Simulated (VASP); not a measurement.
Geometry relaxation of CaCl2 (part 2 of 3)

Continued. System: CaCl2 (6 atoms in the cell). Method: Kohn-Sham DFT of a periodic cell, BLYP with D3, VASP PAW PBE potentials, recommended, no spin polarisation (VASP 6.6.1); cutoff 600 eV, 4×4×7 k-mesh, fermi-dirac of 0.05 eV. The structure derives from a Materials Project entry.

Geometry of the input (Å; fractional positions):
```
6.4052  0.0000  0.0000
0.0000  6.4052  0.0000
0.0000  0.0000  4.1843
Ca 0.0000  0.0000  0.0000
Ca 0.5000  0.5000  0.5000
Cl 0.1968  0.8032  0.5000
Cl 0.3032  0.3032  0.0000
Cl 0.8032  0.1968  0.5000
Cl 0.6968  0.6968  0.0000
```

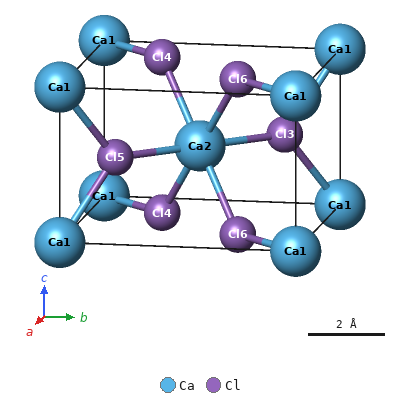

The geometry at step 2 of the log (ball-and-stick view of the cell of the calculation, seen slightly off an axis; atoms are numbered from 1 in the order of the input).

**Parts of OUTCAR, continued**
```
 -----------------------------------------------------------------------------------
      0.00000      0.00000      0.00000        -0.000000     -0.000000     -0.000000
      3.20262      3.20262      2.09216        -0.000000     -0.000000     -0.000000
      1.26053      5.14471      2.09216         0.051085     -0.051085     -0.000000
      1.94209      1.94209      0.00000        -0.051085     -0.051085     -0.000000
      5.14471      1.26053      2.09216        -0.051085      0.051085      0.000000
      4.46315      4.46315      0.00000         0.051085      0.051085      0.000000
 -----------------------------------------------------------------------------------
    total drift:                                0.000000      0.000000      0.000000

  FREE ENERGIE OF THE ION-ELECTRON SYSTEM (eV)
  ---------------------------------------------------
  free  energy   TOTEN  =       -25.7917462639 eV

  energy  without entropy=      -25.7917462638  energy(sigma->0) =      -25.79174626

--------------------------------------- Ionic step        2  -------------------------------------------

 number of electron      47.9999993 magnetization

------------------------ aborting loop because EDIFF is reached ----------------------------------------

 Edisp (eV)   -1.66537

 E8    (eV) :    -1.0821

  FORCE on cell =-STRESS in cart. coord.  units (eV):
  Direction    XX          YY          ZZ          XY          YZ          ZX
  --------------------------------------------------------------------------------------
  -------------------------------------------------------------------------------------
  Total      -0.18931    -0.18931     0.21744     0.00000     0.00000     0.00000
  in kB      -1.77681    -1.77681     2.04076     0.00000     0.00000     0.00000
  external pressure =       -0.50 kB  Pullay stress =        0.00 kB

 VOLUME and BASIS-vectors are now :
 -----------------------------------------------------------------------------
  energy-cutoff  :      600.00
  volume of cell :      170.71
      direct lattice vectors                 reciprocal lattice vectors
     6.382622558  0.000000000  0.000000000     0.156675409  0.000000000  0.000000000
     0.000000000  6.382622558  0.000000000    -0.000000000  0.156675409  0.000000000
     0.000000000  0.000000000  4.190362379     0.000000000  0.000000000  0.238642845

 POSITION                                       TOTAL-FORCE (eV/Angst)
 -----------------------------------------------------------------------------------
      6.38262      6.38262      4.19036         0.000000      0.000000      0.000000
      3.19131      3.19131      2.09518         0.000000      0.000000      0.000000
      1.25853      5.12409      2.09518         0.032645     -0.032645      0.000000
      1.93278      1.93278      4.19036        -0.032645     -0.032645     -0.000000
      5.12409      1.25853      2.09518        -0.032645      0.032645      0.000000
      4.44984      4.44984      0.00000         0.032645      0.032645      0.000000
 -----------------------------------------------------------------------------------
    total drift:                                0.000000      0.000000      0.000000

  FREE ENERGIE OF THE ION-ELECTRON SYSTEM (eV)
  ---------------------------------------------------
  free  energy   TOTEN  =       -25.7950138523 eV

  energy  without entropy=      -25.7950138523  energy(sigma->0) =      -25.79501385

--------------------------------------- Ionic step        3  -------------------------------------------

 number of electron      47.9999994 magnetization

------------------------ aborting loop because EDIFF is reached ----------------------------------------

 Edisp (eV)   -1.68294

 E8    (eV) :    -1.0963

  FORCE on cell =-STRESS in cart. coord.  units (eV):
  Direction    XX          YY          ZZ          XY          YZ          ZX
  --------------------------------------------------------------------------------------
  -------------------------------------------------------------------------------------
  Total       0.11727     0.11727     0.27517    -0.00000     0.00000     0.00000
  in kB       1.10758     1.10758     2.59890    -0.00000     0.00000     0.00000
  external pressure =        1.60 kB  Pullay stress =        0.00 kB

 VOLUME and BASIS-vectors are now :
 -----------------------------------------------------------------------------
  energy-cutoff  :      600.00
  volume of cell :      169.64
      direct lattice vectors                 reciprocal lattice vectors
     6.357592186  0.000000000  0.000000000     0.157292253  0.000000000  0.000000000
     0.000000000  6.357592186  0.000000000    -0.000000000  0.157292253  0.000000000
     0.000000000  0.000000000  4.197043812     0.000000000  0.000000000  0.238262940

 POSITION                                       TOTAL-FORCE (eV/Angst)
 -----------------------------------------------------------------------------------
      0.00000      0.00000      0.00000        -0.000000      0.000000      0.000000
      3.17880      3.17880      2.09852        -0.000000      0.000000      0.000000
      1.25631      5.10128      2.09852         0.010484     -0.010484      0.000000
      1.92248      1.92248      0.00000        -0.010484     -0.010484      0.000000
      5.10128      1.25631      2.09852        -0.010484      0.010484     -0.000000
      4.43511      4.43511      0.00000         0.010484      0.010484     -0.000000
 -----------------------------------------------------------------------------------
    total drift:                               -0.000000      0.000000      0.000000

  FREE ENERGIE OF THE ION-ELECTRON SYSTEM (eV)
  ---------------------------------------------------
  free  energy   TOTEN  =       -25.7960948089 eV

  energy  without entropy=      -25.7960948089  energy(sigma->0) =      -25.79609481

--------------------------------------- Ionic step        4  -------------------------------------------

 number of electron      47.9999994 magnetization

------------------------ aborting loop because EDIFF is reached ----------------------------------------

 Edisp (eV)   -1.68137

 E8    (eV) :    -1.0950

  FORCE on cell =-STRESS in cart. coord.  units (eV):
  Direction    XX          YY          ZZ          XY          YZ          ZX
  --------------------------------------------------------------------------------------
  -------------------------------------------------------------------------------------
  Total       0.09465     0.09465     0.26927    -0.00000     0.00000     0.00000
  in kB       0.89344     0.89344     2.54176    -0.00000     0.00000     0.00000
  external pressure =        1.44 kB  Pullay stress =        0.00 kB

 VOLUME and BASIS-vectors are now :
 -----------------------------------------------------------------------------
  energy-cutoff  :      600.00
  volume of cell :      169.74
      direct lattice vectors                 reciprocal lattice vectors
     6.359822532  0.000000000  0.000000000     0.157237092  0.000000000  0.000000000
     0.000000000  6.359822532  0.000000000    -0.000000000  0.157237092  0.000000000
     0.000000000  0.000000000  4.196448459     0.000000000  0.000000000  0.238296743

 POSITION                                       TOTAL-FORCE (eV/Angst)
 -----------------------------------------------------------------------------------
      0.00000      0.00000      0.00000         0.000000      0.000000     -0.000000
      3.17991      3.17991      2.09822         0.000000      0.000000     -0.000000
      1.25651      5.10331      2.09822         0.012318     -0.012318     -0.000000
      1.92340      1.92340      0.00000        -0.012318     -0.012318     -0.000000
      5.10331      1.25651      2.09822        -0.012318      0.012318     -0.000000
      4.43642      4.43642      0.00000         0.012318      0.012318      0.000000
 -----------------------------------------------------------------------------------
    total drift:                               -0.000000      0.000000      0.000000

  FREE ENERGIE OF THE ION-ELECTRON SYSTEM (eV)
  ---------------------------------------------------
  free  energy   TOTEN  =       -25.7961110679 eV

  energy  without entropy=      -25.7961110679  energy(sigma->0) =      -25.79611107

--------------------------------------- Ionic step        5  -------------------------------------------

 number of electron      47.9999994 magnetization

 Free energy of the ion-electron system (eV)
  ---------------------------------------------------
  ext. energy  EPLUGINS =         0.00000000
  ---------------------------------------------------
  free energy    TOTEN  =       -24.12122425 eV

  energy without entropy =      -24.12122425  energy(sigma->0) =      -24.12122425

 E-fermi :   0.8748     XC(G=0):  -7.6571     alpha+bet : -7.9361

 val. band max:       -0.1934563498   @ k =   0.0000   0.0000   0.0000
 cond. band min:       5.1095362579   @ k =   0.0000   0.0000   0.0000
 fundamental gap:      5.3029926077
 Fermi energy:         0.8748277965

 k-point     1 :       0.0000    0.0000    0.0000
  band No.  band energies     occupation
      1     -38.6149      2.00000
      2     -38.6136      2.00000
      3     -19.7865      2.00000
      4     -19.7865      2.00000
      5     -19.7380      2.00000
      6     -19.7380      2.00000
      7     -19.7219      2.00000
      8     -19.7160      2.00000
      9     -13.3090      2.00000
     10     -12.9215      2.00000
     11     -12.8054      2.00000
     12     -12.8054      2.00000
     13      -2.9553      2.00000
     14      -2.0436      2.00000
     15      -1.9417      2.00000
     16      -1.5057      2.00000
     17      -1.5057      2.00000
     18      -1.4559      2.00000
     19      -1.4559      2.00000
     20      -1.4353      2.00000
     21      -0.6956      2.00000
     22      -0.4422      2.00000
     23      -0.4422      2.00000
     24      -0.1935      2.00000
     25       5.1095      0.00000
     26       5.2781      0.00000
     27       5.7663      0.00000
     28       5.9916      0.00000

 k-point     2 :       0.2500    0.0000    0.0000
  band No.  band energies     occupation
      1     -38.6147      2.00000
      2     -38.6138      2.00000
      3     -19.7803      2.00000
      4     -19.7800      2.00000
      5     -19.7448      2.00000
      6     -19.7445      2.00000
      7     -19.7210      2.00000
      8     -19.7168      2.00000
      9     -13.2457      2.00000
     10     -12.9504      2.00000
     11     -12.8371      2.00000
     12     -12.8155      2.00000
     13      -2.7761      2.00000
     14      -2.1176      2.00000
     15      -1.8292      2.00000
     16      -1.5169      2.00000
     17      -1.4887      2.00000
     18      -1.4753      2.00000
     19      -1.4314      2.00000
     20      -1.2768      2.00000
     21      -0.7970      2.00000
     22      -0.7856      2.00000
     23      -0.5123      2.00000
     24      -0.3007      2.00000
     25       5.2767      0.00000
     26       5.4465      0.00000
     27       6.0531      0.00000
     28       6.0955      0.00000

 k-point     3 :       0.5000    0.0000    0.0000
  band No.  band energies     occupation
      1     -38.6142      2.00000
      2     -38.6142      2.00000
      3     -19.7689      2.00000
      4     -19.7689      2.00000
      5     -19.7563      2.00000
      6     -19.7563      2.00000
      7     -19.7189      2.00000
      8     -19.7189      2.00000
      9     -13.0909      2.00000
     10     -13.0909      2.00000
     11     -12.8371      2.00000
     12     -12.8371      2.00000
     13      -2.3966      2.00000
     14      -2.3966      2.00000
     15      -1.5115      2.00000
     16      -1.5115      2.00000
     17      -1.4713      2.00000
     18      -1.4713      2.00000
     19      -1.3474      2.00000
     20      -1.3474      2.00000
     21      -1.0329      2.00000
     22      -1.0329      2.00000
     23      -0.5048      2.00000
     24      -0.5048      2.00000
     25       5.5016      0.00000
     26       5.5016      0.00000
     27       6.2743      0.00000
     28       6.2754      0.00000

 k-point     4 :       0.2500    0.2500    0.0000
  band No.  band energies     occupation
      1     -38.6145      2.00000
      2     -38.6139      2.00000
      3     -19.7873      2.00000
      4     -19.7689      2.00000
      5     -19.7563      2.00000
      6     -19.7375      2.00000
      7     -19.7204      2.00000
      8     -19.7174      2.00000
      9     -13.2025      2.00000
     10     -12.9899      2.00000
     11     -12.8440      2.00000
     12     -12.8155      2.00000
     13      -2.6891      2.00000
     14      -2.2210      2.00000
     15      -1.7532      2.00000
     16      -1.5221      2.00000
     17      -1.4723      2.00000
     18      -1.4315      2.00000
     19      -1.3065      2.00000
     20      -1.2139      2.00000
     21      -0.9350      2.00000
     22      -0.8719      2.00000
     23      -0.5933      2.00000
     24      -0.3969      2.00000
     25       5.3087      0.00000
     26       5.5300      0.00000
     27       6.0122      0.00000
     28       6.1913      0.00000

 k-point     5 :       0.5000    0.2500    0.0000
  band No.  band energies     occupation
      1     -38.6142      2.00000
      2     -38.6142      2.00000
      3     -19.7812      2.00000
      4     -19.7812      2.00000
      5     -19.7439      2.00000
      6     -19.7439      2.00000
      7     -19.7189      2.00000
      8     -19.7189      2.00000
      9     -13.0964      2.00000
     10     -13.0964      2.00000
     11     -12.8311      2.00000
     12     -12.8311      2.00000
     13      -2.4676      2.00000
     14      -2.4676      2.00000
     15      -1.5137      2.00000
     16      -1.5137      2.00000
     17      -1.5003      2.00000
     18      -1.5003      2.00000
     19      -1.1108      2.00000
     20      -1.1108      2.00000
     21      -1.0468      2.00000
     22      -1.0468      2.00000
     23      -0.6139      2.00000
     24      -0.6139      2.00000
     25       5.4599      0.00000
     26       5.4599      0.00000
     27       6.1398      0.00000
     28       6.1398      0.00000

 [... the levels of 18 k-points are left out ...]

 k-point    24 :       0.5000    0.5000    0.4286
  band No.  band energies     occupation
      1     -38.6119      2.00000
      2     -38.6119      2.00000
      3     -19.7967      2.00000
      4     -19.7967      2.00000
      5     -19.7551      2.00000
      6     -19.7551      2.00000
      7     -19.7402      2.00000
      8     -19.7402      2.00000
      9     -12.9282      2.00000
     10     -12.9282      2.00000
     11     -12.8843      2.00000
     12     -12.8843      2.00000
     13      -2.5738      2.00000
     14      -2.5738      2.00000
     15      -2.1236      2.00000
     16      -2.1236      2.00000
     17      -1.4859      2.00000
     18      -1.4859      2.00000
     19      -1.2570      2.00000
     20      -1.2570      2.00000
     21      -0.7083      2.00000
     22      -0.7083      2.00000
     23      -0.5558      2.00000
     24      -0.5558      2.00000
     25       5.9306      0.00000
     26       5.9306      0.00000
     27       5.9599      0.00000
     28       5.9599      0.00000

------------------------ aborting loop because EDIFF is reached ----------------------------------------

 Edisp (eV)   -1.67540

 E8    (eV) :    -1.0907

  FORCE on cell =-STRESS in cart. coord.  units (eV):
  Direction    XX          YY          ZZ          XY          YZ          ZX
  --------------------------------------------------------------------------------------
  -------------------------------------------------------------------------------------
  Total       0.00147     0.00147     0.03105    -0.00000     0.00000     0.00000
  in kB       0.01383     0.01383     0.29214    -0.00000     0.00000     0.00000
  external pressure =        0.11 kB  Pullay stress =        0.00 kB

 VOLUME and BASIS-vectors are now :
 -----------------------------------------------------------------------------
  energy-cutoff  :      600.00
  volume of cell :      170.27
      direct lattice vectors                 reciprocal lattice vectors
     6.360555447  0.000000000  0.000000000     0.157218974  0.000000000  0.000000000
    -0.000000000  6.360555447  0.000000000    -0.000000000  0.157218974  0.000000000
     0.000000000  0.000000000  4.208736539     0.000000000  0.000000000  0.237600998

 POSITION                                       TOTAL-FORCE (eV/Angst)
 -----------------------------------------------------------------------------------
      0.00000      0.00000      4.20874        -0.000000     -0.000000     -0.000000
      3.18028      3.18028      2.10437         0.000000     -0.000000     -0.000000
      1.25793      5.10263      2.10437        -0.003398      0.003398     -0.000000
      1.92235      1.92235      4.20874         0.003398      0.003398     -0.000000
      5.10263      1.25793      2.10437         0.003398     -0.003398      0.000000
      4.43820      4.43820      0.00000        -0.003398     -0.003398      0.000000
 -----------------------------------------------------------------------------------
    total drift:                                0.000000     -0.000000      0.000000

  FREE ENERGIE OF THE ION-ELECTRON SYSTEM (eV)
  ---------------------------------------------------
  free  energy   TOTEN  =       -25.7966243156 eV

  energy  without entropy=      -25.7966243156  energy(sigma->0) =      -25.79662432

 reached required accuracy - stopping structural energy minimisation
```

**CONTCAR**
```
CaCl2
   1.00000000000000
     6.3605554472359778    0.0000000000000000    0.0000000000000000
    -0.0000000000000000    6.3605554472359778    0.0000000000000000
     0.0000000000000000    0.0000000000000000    4.2087365390505740
  Ca              Cl
     2     4
Direct
     0.0000000000000000    0.0000000000000000    1.0000000000000000
     0.5000000000000000    0.5000000000000000    0.5000000000000000
     0.1977700076469133    0.8022299923530867    0.5000000000000000
     0.3022299923530867    0.3022299923530867    1.0000000000000000
     0.8022299923530867    0.1977700076469133    0.5000000000000000
     0.6977700076469133    0.6977700076469133    0.0000000000000000

  0.00000000E+00  0.00000000E+00  0.00000000E+00
  0.00000000E+00  0.00000000E+00  0.00000000E+00
  0.00000000E+00  0.00000000E+00  0.00000000E+00
  0.00000000E+00  0.00000000E+00  0.00000000E+00
  0.00000000E+00  0.00000000E+00  0.00000000E+00
  0.00000000E+00  0.00000000E+00  0.00000000E+00
```

**Trajectory as extended XYZ (Å, eV, eV/Å), 5 frames, from step=0 to step=4**
```
6
Lattice="6.4052 0.0000 0.0000 0.0000 6.4052 0.0000 0.0000 0.0000 4.1843" Properties=species:S:1:pos:R:3:forces:R:3 step=0 energy=-25.79175
Ca    0.0000    0.0000    0.0000    0.0000   0.0000   0.0000
Ca    3.2026    3.2026    2.0922    0.0000   0.0000   0.0000
Cl    1.2605    5.1447    2.0922    0.0511  -0.0511   0.0000
Cl    1.9421    1.9421    0.0000   -0.0511  -0.0511   0.0000
Cl    5.1447    1.2605    2.0922   -0.0511   0.0511   0.0000
Cl    4.4631    4.4631    0.0000    0.0511   0.0511   0.0000
6
Lattice="6.3826 0.0000 0.0000 0.0000 6.3826 0.0000 0.0000 0.0000 4.1904" Properties=species:S:1:pos:R:3:forces:R:3 step=1 energy=-25.79501
Ca    6.3826    6.3826    4.1904    0.0000   0.0000   0.0000
Ca    3.1913    3.1913    2.0952    0.0000   0.0000   0.0000
Cl    1.2585    5.1241    2.0952    0.0326  -0.0326   0.0000
Cl    1.9328    1.9328    4.1904   -0.0326  -0.0326   0.0000
Cl    5.1241    1.2585    2.0952   -0.0326   0.0326   0.0000
Cl    4.4498    4.4498    0.0000    0.0326   0.0326   0.0000
6
Lattice="6.3576 0.0000 0.0000 0.0000 6.3576 0.0000 0.0000 0.0000 4.1970" Properties=species:S:1:pos:R:3:forces:R:3 step=2 energy=-25.79609
Ca    0.0000    0.0000    0.0000    0.0000   0.0000   0.0000
Ca    3.1788    3.1788    2.0985    0.0000   0.0000   0.0000
Cl    1.2563    5.1013    2.0985    0.0105  -0.0105   0.0000
Cl    1.9225    1.9225    0.0000   -0.0105  -0.0105   0.0000
Cl    5.1013    1.2563    2.0985   -0.0105   0.0105   0.0000
Cl    4.4351    4.4351    0.0000    0.0105   0.0105   0.0000
6
Lattice="6.3598 0.0000 0.0000 0.0000 6.3598 0.0000 0.0000 0.0000 4.1964" Properties=species:S:1:pos:R:3:forces:R:3 step=3 energy=-25.79611
Ca    0.0000    0.0000    0.0000    0.0000   0.0000   0.0000
Ca    3.1799    3.1799    2.0982    0.0000   0.0000   0.0000
Cl    1.2565    5.1033    2.0982    0.0123  -0.0123   0.0000
Cl    1.9234    1.9234    0.0000   -0.0123  -0.0123   0.0000
Cl    5.1033    1.2565    2.0982   -0.0123   0.0123   0.0000
Cl    4.4364    4.4364    0.0000    0.0123   0.0123   0.0000
```

Launch command: `mpirun -np 1 vasp_std > vasp.out`.
